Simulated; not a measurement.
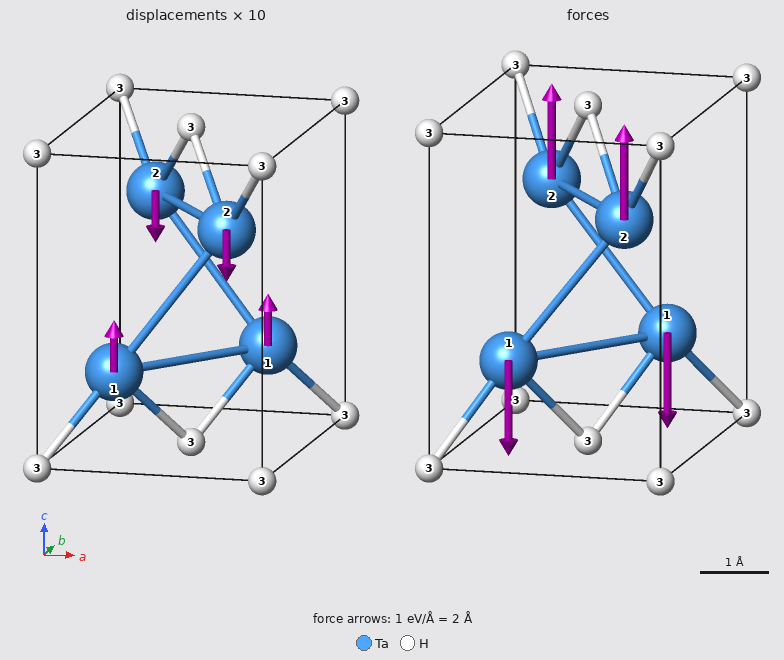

Left: a symmetric starting cell of Ta₂H, with purple arrows for the displacements applied to it (without the part that the change of the cell carries along). Right: the displaced structure with the computed forces. Besides, the cell is strained by +6.5 % along c, +4.2 % along b, +2.8 % along a (volume +14.1 %). Style: ball-and-stick. Shown: the conventional cell (2 times the calculation's cell), slightly off an axis. Lengths and directions refer to the drawn axes.

Computed with an electronic-structure code, DFT PBEsol, scalar-relativistic, plane waves, PAW. (plane-wave cutoff 420 eV; k-point mesh 16 × 16 × 10; occupations gaussian; smearing width 0.1 eV; no spin polarisation)

### How do the forces relate to the distortion?

The Ta atoms are displaced by 0.08 Å relative to the cell: Ta2 0.08 Å along −c. No relaxation follows. The starting cell wasn't computed here and needn't be at equilibrium, so the pressure needn't be due to the change alone. Some distances before and after: Ta–Ta 3.050 → 3.344 Å, H–Ta 1.932 → 2.079 Å, Ta–Ta 2.930 → 3.039 Å, Ta–Ta 2.825 → 2.846 Å. The space group stays C222 (No. 21). The pressure is −22.9 GPa (not all of it need come from the change, since the unchanged cell can be under pressure at this level too). The principal stresses (compression positive) are −20.2 GPa along a, −24.1 GPa along b, −24.4 GPa along c. The largest forces, 0.72 eV/Å, act on Ta1 and Ta2; on Ta1 it points along −c. The forces point straight back along the displacements (cosine −1.00).

Run time: the PBEsol single point behind this (3 atoms in its input) needed 29 s on one thread (processor not recorded). The program was a development build.
